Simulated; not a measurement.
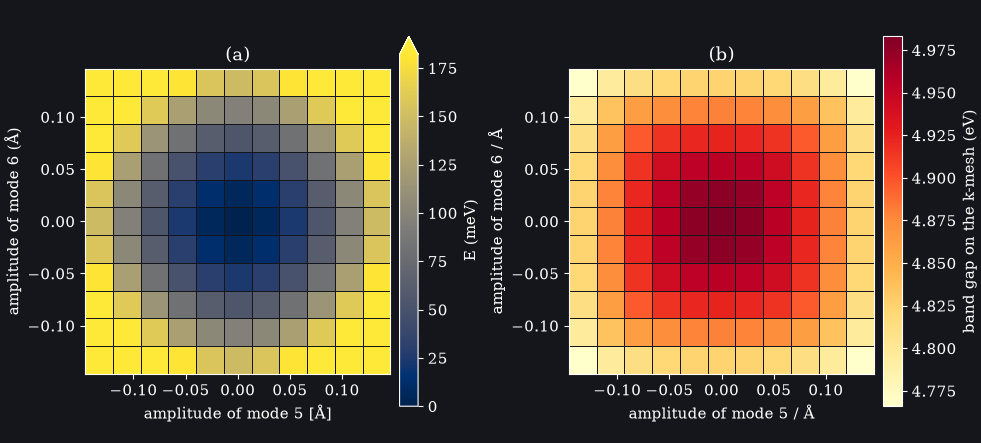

Li₂O (Fm-3m, No. 225; 3 atoms in the cell). The energy is mapped over two normal modes frozen in (zone-centre modes of the 3-atom cell of this scan). Coordinates scanned: (1) amplitude of mode 5 (422 cm⁻¹), largest displacement; (2) amplitude of mode 6 (422 cm⁻¹), largest displacement. Nothing is relaxed (the cell and all other modes fixed). Grid: 11 × 11 points; 21 points were computed and 100 follow by symmetry. Points are written as (first, second). Energies are in meV per cell, from the lowest grid point. The calculation used DFT PBE, scalar-relativistic, plane waves, PAW. Settings: cutoff 520 eV, k-mesh 8×8×8, gaussian smearing 0.05 eV, no spin polarisation.

Panel (a) is the energy and panel (b) the computed band gap on the k-mesh on the same grid.

In the figure: one coloured cell a grid point, one colour for all values above the top of the scale.

How does the band gap on the k-mesh vary over the map, and what is it at the lowest grid point?

It runs from 4.77 eV at (−0.133 Å, −0.133 Å) to 4.98 eV at (0.000 Å, 0.000 Å). At the lowest grid point, (0.000 Å, 0.000 Å), it is 4.98 eV.

The run behind this (3 atoms in its input) needed 57 s of wall time on one thread of Arm Neoverse V2. Command: `dft run input.yaml --threads 1 --pin off --max-ram 2048MiB --backend cpu --events-out ev --progress --plain --runs-dir out`. The host was shared, and the program was a development build.
